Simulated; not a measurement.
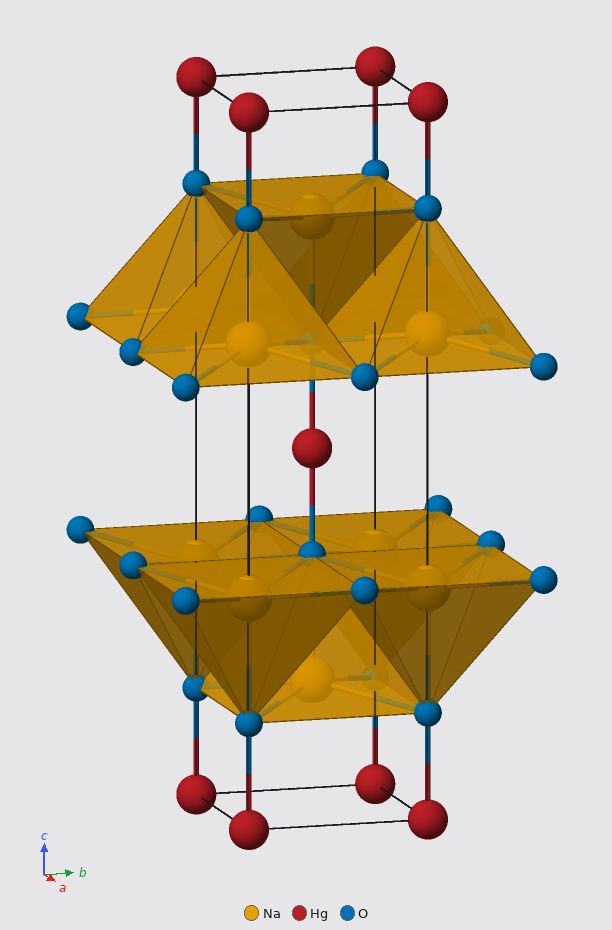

Structure drawing (polyhedral), viewed slightly off an axis. The wireframe shows the conventional unit cell. A few atoms beyond the faces are included.

Na₂HgO₂, space group I4/mmm (No. 139), a = 3.388 Å, b = 3.388 Å, c = 13.297 Å, α = 90.00°, β = 90.00°, γ = 90.00°. Starting structure: a structure as deposited in the Crystallography Open Database. Earlier steps of the study may have refined or changed the cell and positions. The program was used for an electronic-structure calculation on it.

This one geometry was computed with an electronic-structure code (DFT, plane waves, PAW) at six levels of theory: dielectric-dependent PBE0 (fraction 1/eps_inf of PBE), Hartree-Fock, LDA, PBE0, PBE and r2SCAN. It was relaxed beforehand with r2SCAN.

Which level gives the highest pressure at this volume, and what does that say about its equilibrium volume?

Answer. Highest: PBE (3.0 GPa), which points to the largest equilibrium volume. Lowest, with the smallest volume: LDA (-3.7 GPa). Levels within 0.5 GPa of each other can't be told apart.

How does the band gap change with the level of theory?

Answer. LDA: a gap of 1.73 eV, indirect; PBE: a gap of 1.83 eV, indirect; r2SCAN: a gap of 2.10 eV, indirect; PBE0: a gap of 3.68 eV, indirect; dielectric-dependent PBE0 (fraction 1/eps_inf of PBE): a gap of 3.87 eV, indirect; Hartree-Fock: a gap of 9.94 eV, indirect.

Collect the results in a table.

Answer.
| level | cutoff (eV) | k-mesh of the run's cell | gap (eV) | pressure (GPa) |
| --- | --- | --- | --- | --- |
| dielectric-dependent PBE0 (fraction 1/eps_inf of PBE) | 420 | 6×6×6 | 3.87 | 0.0 |
| Hartree-Fock | 420 | 6×6×6 | 9.94 | 1.3 |
| LDA | 420 | 10×10×10 | 1.73 | -3.7 |
| PBE0 | 420 | 6×6×6 | 3.68 | 0.3 |
| PBE | 420 | 10×10×10 | 1.83 | 3.0 |
| r2SCAN | 500 | 10×10×10 | 2.10 | 0.0 |

Gaps are taken on the k-mesh, the band path or extra points of each run.
